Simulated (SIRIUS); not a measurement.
# A series of single points on PtS

System: PtS (P4₂/mmc, 4 atoms in the cell).
Method: Kohn-Sham DFT of a periodic cell, PBEsol, dojo-sr-pbesol-0.4.1-standard, no spin polarisation (SIRIUS 7.12.0).

The 7 runs differ only in the geometry, by an even scaling of the cell at fixed fractional positions. The structure derives from a Materials Project entry.

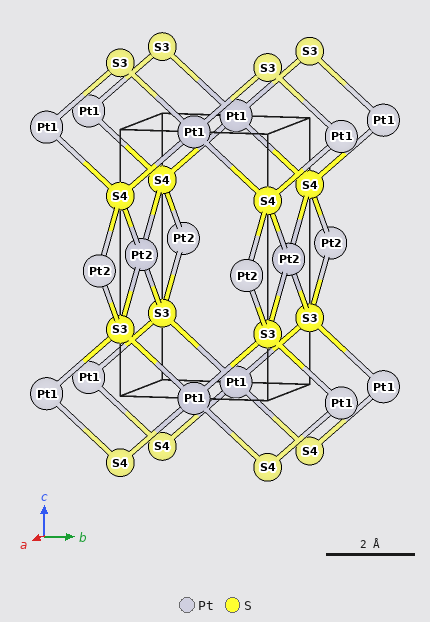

Figure 1. The structure of run 4 (ball-and-stick view of the cell of the calculation, seen slightly off an axis; neighbours outside the cell are drawn fainter; atoms are numbered from 1 in the order of the input). An atom can appear more than once, as a periodic image.

## Input of run 4
```
{
  "control": {
    "processing_unit": "cpu",
    "verbosity": 2,
    "num_bands_to_print": 34,
    "print_forces": true,
    "print_stress": true
  },
  "parameters": {
    "electronic_structure_method": "pseudopotential",
    "xc_functionals": ["XC_GGA_X_PBE_SOL", "XC_GGA_C_PBE_SOL"],
    "gk_cutoff": 9.2,
    "pw_cutoff": 18.4,
    "ngridk": [8, 8, 5],
    "shiftk": [0, 0, 0],
    "smearing": "fermi_dirac",
    "smearing_width": 0.0018374661,
    "num_bands": 34,
    "num_mag_dims": 0,
    "num_dft_iter": 100,
    "energy_tol": 1e-08,
    "density_tol": 1e-06
  },
  "iterative_solver": {
    "type": "davidson",
    "min_tolerance": 1e-10
  },
  "mixer": {
    "type": "anderson",
    "beta": 0.7,
    "max_history": 8
  },
  "settings": {
    "tol_ne": 1e-10,
    "pseudo_grid_cutoff": 6.5
  },
  "unit_cell": {
    "lattice_vectors": [
      [6.603575622686, 0.0, 0.0],
      [0.0, 6.603575622686, 0.0],
      [0.0, 0.0, 11.558120349822]
    ],
    "atom_coordinate_units": "lattice",
    "atom_types": ["Pt", "S"],
    "atom_files": {
      "Pt": "Pt.json",
      "S": "S.json"
    },
    "atoms": {
      "Pt": [
        [0.0, 0.5, 0.0],
        [0.5, 0.0, 0.5]
      ],
      "S": [
        [0.0, 0.0, 0.25],
        [0.0, 0.0, 0.75]
      ]
    }
  }
}
```

Command:
```bash
upf_to_json Pt.upf
upf_to_json S.upf
OMP_NUM_THREADS=4 sirius.scf --input=sirius.json --output=out.json --task=0
```

Run 5 differs from it as follows:
```diff
-      [6.603575622686, 0.0, 0.0],
-      [0.0, 6.603575622686, 0.0],
-      [0.0, 0.0, 11.558120349822]
+      [6.647309186081, 0.0, 0.0],
+      [0.0, 6.647309186081, 0.0],
+      [0.0, 0.0, 11.634666423926]
```

## Results, with one run withheld

| run | volume per atom (Å³) | free energy per atom, from the lowest run given (meV) | pressure (GPa) | gap on the mesh (eV) |
| --- | --- | --- | --- | --- |
| 1 | 17.552 | 16.12 | 7.28 | 0.72 |
| 2 | 17.925 | 3.77 | 3.37 | 0.61 |
| 3 | 18.298 | 0.00 | −0.09 | 0.51 |
| 4 | 18.672 | 3.82 | −3.15 | 0.42 |
| 5 | 19.045 | ? | ? | ? |
| 6 | 19.419 | 30.81 | −8.24 | 0.25 |
| 7 | 19.792 | 52.49 | −10.33 | 0.17 |

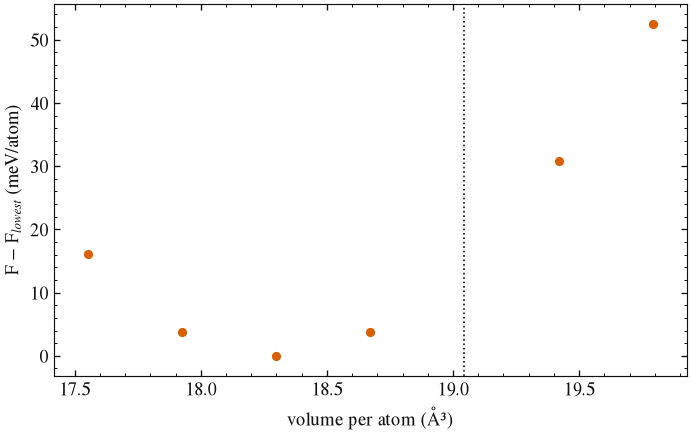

Figure 2. Free energy per atom of the runs given; the dotted line marks run 5.

Estimate the energy of run 5 from the others.

A cubic polynomial in V^(−2/3) (the Birch–Murnaghan form), fitted to the 6 runs given, misses them by under 0.01 meV per atom. With x = V^(−2/3) − 0.14254 Å⁻², it reads F = 2.253 − 2971.2 x + 9.7266e+05 x² + 3.5555e+06 x³ (meV per atom). At run 5 it gives 14.33 meV per atom, and the run itself gives 14.36. The slope of the fit gives a pressure −dF/dV of −5.84 GPa there, and the run prints −5.86 GPa. The fit has its minimum at 18.290 Å³ per atom, where V d²F/dV² gives 160 GPa. Cell shape and fractional positions are held, so this is the stiffness under even scaling; the relaxed bulk modulus wasn't computed. The gap on the mesh goes, without turning, from 0.72 eV in run 1 to 0.17 eV in run 7; run 5 has 0.33 eV. These are gaps of this functional on this mesh, which can miss the band edges; they aren't the measured gap.

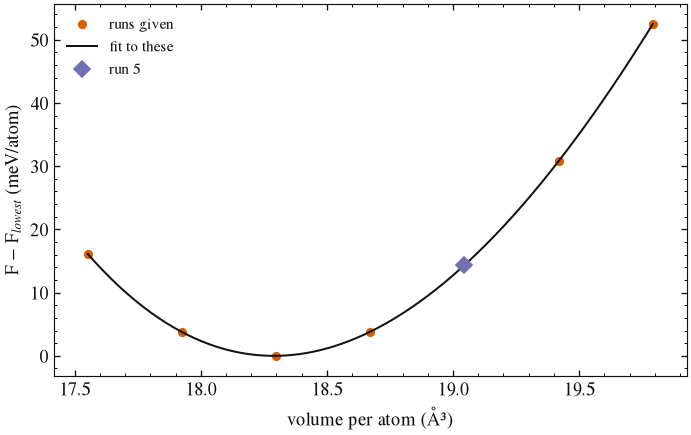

Figure 3. The fit and the withheld run.

## Some lines of the output (run 5)
```
[...]
[find] band gap (eV)                  :       0.32994179
[find] Efermi                         :       0.44193084
[find] Total energy                   :    -283.21179963 (Ha),    -566.42359926 (Ry)
[find] Free energy (E-TS)             :    -283.21181346 (Ha),    -566.42362692 (Ry)
[find] band gap (eV)                  :       0.32992815
[find] Efermi                         :       0.44193050
[find] Total energy                   :    -283.21179963 (Ha),    -566.42359927 (Ry)
[find] band gap (eV)                  :       0.32993910
[find] Efermi                         :       0.44193045
[find] Free energy (E-TS)             :    -283.21181346 (Ha),    -566.42362693 (Ry)
[find] band gap (eV)                  :       0.32994693
[find] Efermi                         :       0.44193011
[find] band gap (eV)                  :       0.32994620
[find] Efermi                         :       0.44193023
```

Notes: Spin–orbit coupling is left out, which matters for Pt.

Cost: 7 timed runs behind this (PBEsol single point; inputs of 4 atoms) took 46 to 63 s of wall time each (median 54 s), on 4 threads of Intel Xeon 6975P-C (Granite Rapids). The hosts were shared with other jobs, which can slow a run.
